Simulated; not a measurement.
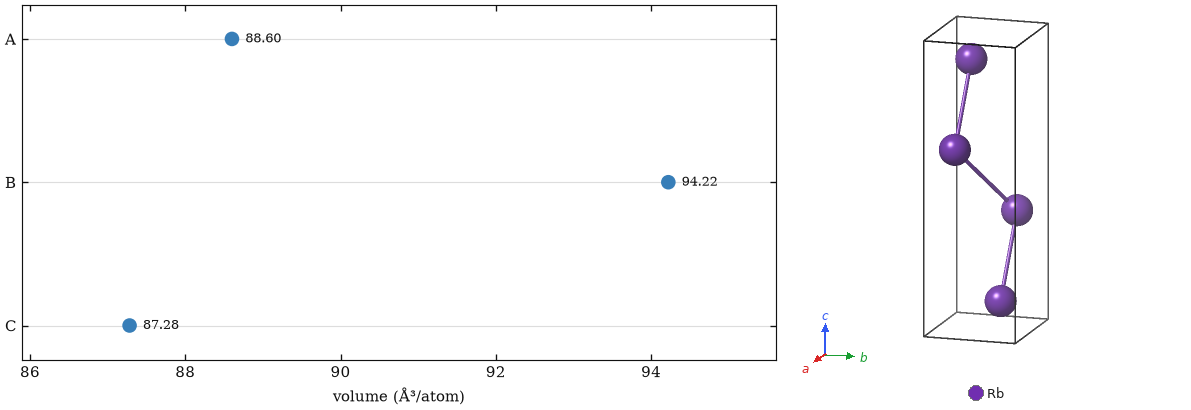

The figure shows the volume by functional for Rb, space group Pnma (No. 62). The labels are replaced by letters. In alphabetical order the cases are: PBE; PBE+D3(BJ); PBEsol. The conventional cell is drawn beside the plot.

Cell as given: a = 5.346 Å, b = 4.726 Å, c = 14.999 Å, α = 90.00°, β = 90.00°, γ = 90.00°; 4 atoms.

Computed with an electronic-structure code: volume and cell lengths of one structure relaxed by several density functionals; plane waves with PAW datasets, Γ-centred k mesh. All runs: no spin polarisation.

- occupations: Gaussian
- smearing width: 0.1 eV

The space group named is that of the starting cell.

Which letter stands for which functional?

Answer. A: PBEsol (88.6 Å³/atom); B: PBE (94.2 Å³/atom); C: PBE+D3(BJ) (87.3 Å³/atom).

Timing: 3 of the runs behind this (inputs of 4 atoms) took 2.3 to 4.2 min of wall time each, on one thread of Arm Neoverse V1. The hosts were shared with other jobs. The program was a development build.
